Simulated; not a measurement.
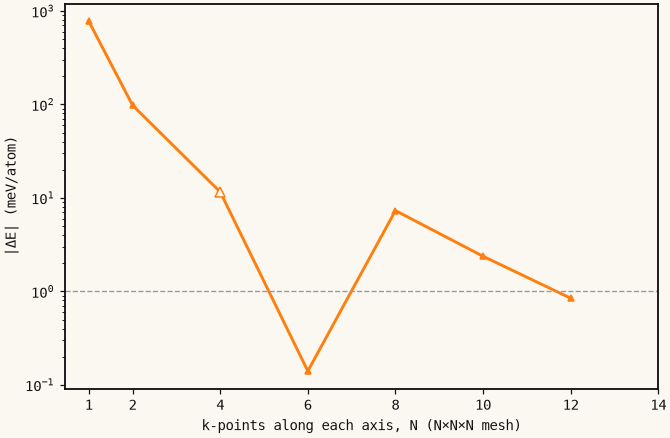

Convergence test: the k-point mesh is varied and all else is held.
- system: CaTl3 (Pm-3m, 4 atoms in the cell)
- method: DFT PBE, scalar-relativistic, plane waves, PAW; cutoff 420 eV, Gaussian smearing of 0.1 eV
ΔE is the free energy less its value at the densest setting, 14×14×14.
Dashed lines or grey bands mark the tolerance: 1 meV/atom.
On logarithmic panels, open markers lie below the reference value and filled ones above.

Q: From which setting is the free energy converged to 1 meV/atom?

A: The free energy is within 1 meV/atom of the densest setting's value from 12×12×12 on. The agreement at 6×6×6 is by chance. It is off by 770 meV/atom at 1×1×1, 0.14 meV/atom at 6×6×6 and 2.4 meV/atom at 10×10×10. The system is metallic at this level, and the Fermi surface makes the k-point sum converge slowly and unevenly.

Run times: 8 timed runs behind this (PBE single point; inputs of 4 atoms) took 0.51 to 15 s of wall time each (median 3.6 s), on 2 threads (processor not recorded). The program was a development build.
